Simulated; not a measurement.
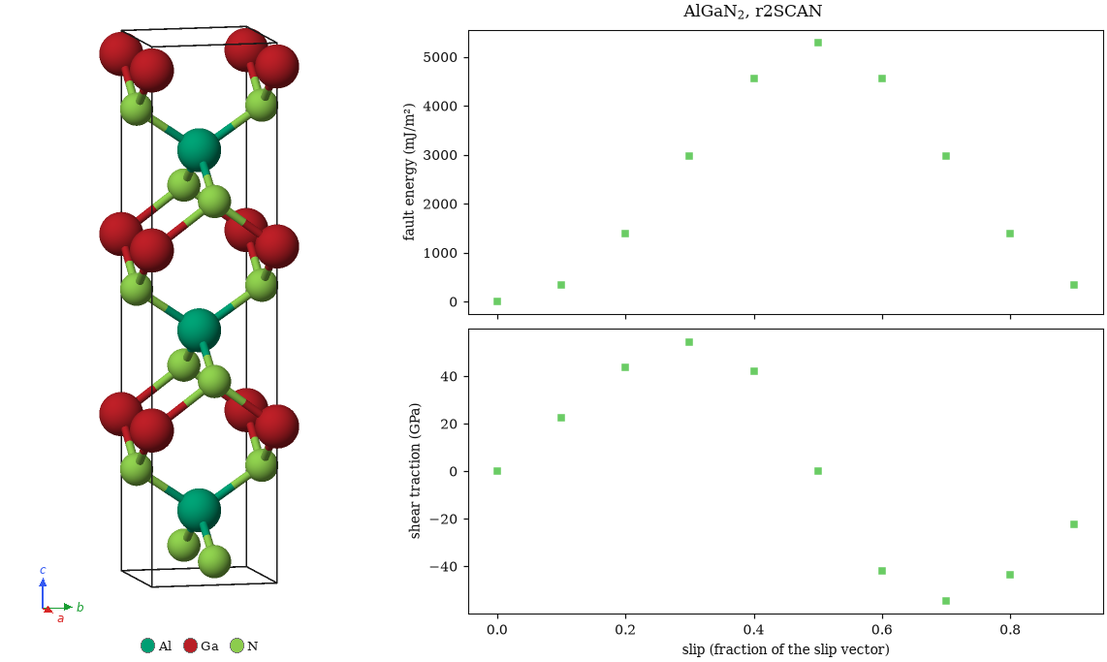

The plot gives the computed fault energy and shear traction against slip for AlGaN₂, space group P-4m2 (No. 115). The cell is drawn beside the plot.

Starting cell:
```xyz
12
Lattice="-3.1385 0.0000 0.0000 0.0000 -3.1385 0.0000 0.0000 0.0000 13.2671" Properties=species:S:1:pos:R:3 pbc="T T T"
Al   -1.5693   -1.5693    1.6341
Al   -1.5693   -1.5693    6.0564
Al   -1.5693   -1.5693   10.4788
Ga    0.0000    0.0000    3.8452
Ga    0.0000    0.0000    8.2676
Ga    0.0000    0.0000   12.6900
N    -1.5693    0.0000    2.6914
N    -1.5693    0.0000    7.1137
N    -1.5693    0.0000   11.5361
N     0.0000   -1.5693    0.5767
N     0.0000   -1.5693    4.9991
N     0.0000   -1.5693    9.4215
```

Computed with an electronic-structure code: rigid slide of a crystal across a plane by tilting cell vector c, one fault a cell, unrelaxed, by plane-wave density functional theory with PAW datasets, free energies less that of the undisturbed cell; scalar-relativistic. Level: r2SCAN, no spin polarisation.

- wave cutoff: 500 eV
- k mesh: 7×7×2
- occupations: Gaussian
- smearing width: 0.05 eV
- k shift: (0, 0, 0) (mesh steps)
- start: relaxed
- height of the cut: 0 (fraction of cell vector c)
- slip vector: (1, 0) (multiples of cell vectors a and b)

The points at slip 0.6, 0.7, 0.8 and 0.9 follow from computed ones by symmetry.

Question: How high is the barrier to slip, and is there a metastable fault?

Answer: The highest fault energy among the points, the barrier to rigid slip along this vector, is 5290 mJ/m² at slip 0.5; no local minimum, hence no metastable fault, shows among the points.

Question: Read off the course of the shear traction.

Answer: It goes from 0 GPa at slip 0.0 to −22 GPa at 0.9, not monotonically, with a high of 54 GPa at 0.3 and a low of −54 GPa at 0.7.

Keep in mind: odd k mesh can miss points on the zone edge.

The computed values:

```
slip (fraction of the slip vector)  fault energy (mJ/m²)  shear traction (GPa)
                               0.0                   0.0                     0
                               0.1                 348.8                    22
                               0.2                1392.5                    44
                               0.3                2974.1                    54
                               0.4                4563.9                    42
                               0.5                5288.9                     0
                               0.6                4563.9                   -42
                               0.7                2974.1                   -54
                               0.8                1392.5                   -44
                               0.9                 348.8                   -22
```

Cost: 6 of the runs behind this (r2SCAN single point; inputs of 12 atoms) took 12 to 26 s of wall time each (median 20 s), on 2 threads of AMD EPYC 7R32 (Zen 2). Launch command: `dft run input.yaml --threads 2 --pin off --max-ram 5120MiB --backend cpu --events-out ev --progress --plain --runs-dir out`. The hosts were shared, and the program was a development build.
